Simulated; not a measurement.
Here is a crystal structure:

```
CELL_PARAMETERS angstrom
4.22000 0.00528 0.00000
0.00528 4.22000 0.00000
0.00000 0.00000 4.22000
ATOMIC_POSITIONS crystal
Ta 0.00000 0.00000 0.00000
Ta 0.50000 0.50000 0.00000
Ta 0.50000 0.00000 0.50000
Ta 0.00000 0.50000 0.50000
```

### What would you see if this were drawn?

The element is tantalum. Within 0.01 Å the space group is Fm-3m (No. 225), face-centred cubic: face-centred cubic (Cu type). The cell holds four atoms. Around each Ta lie twelve Ta in a cuboctahedral arrangement at 2.98 to 2.99 Å. The bonds build a three-dimensional framework.

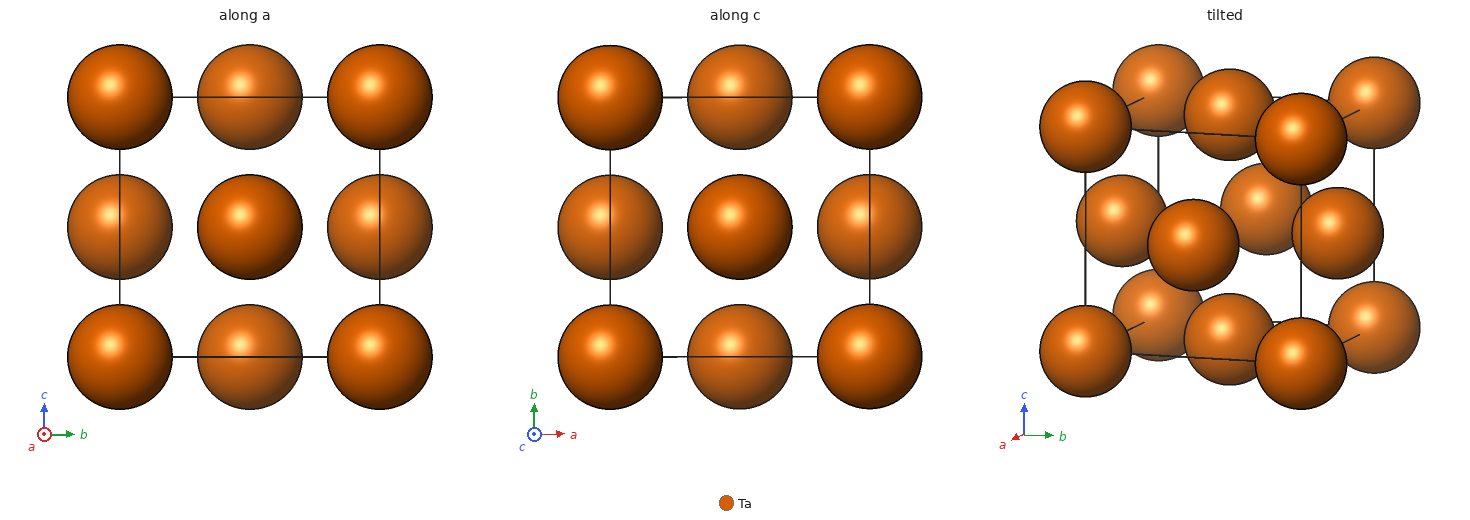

The figure gives a spheres-only picture of the atoms, viewed along the a axis, along the c axis and slightly off an axis. One drawn cell (a repeat of the simulation cell) is framed, with atoms on its boundary repeated.

Provenance: a structure as deposited in the Crystallography Open Database. The cell was then strained or its atoms displaced on purpose. A calculation with the program used it as input.

At this level of theory the run's own cell isn't at rest (stretched, at -6 GPa), so its distances can differ from those at equilibrium, the more so the softer the solid.

The PBEsol single point behind this took 20 s of wall time on one thread of Intel Xeon at 2.7 GHz, with a peak memory of 0.54 GiB. The command was `dft run input.yaml --threads 1 --pin off --max-ram 2560MiB --backend cpu --events-out ev --progress --plain --runs-dir out`. The host was shared with other jobs. The program was a development build.
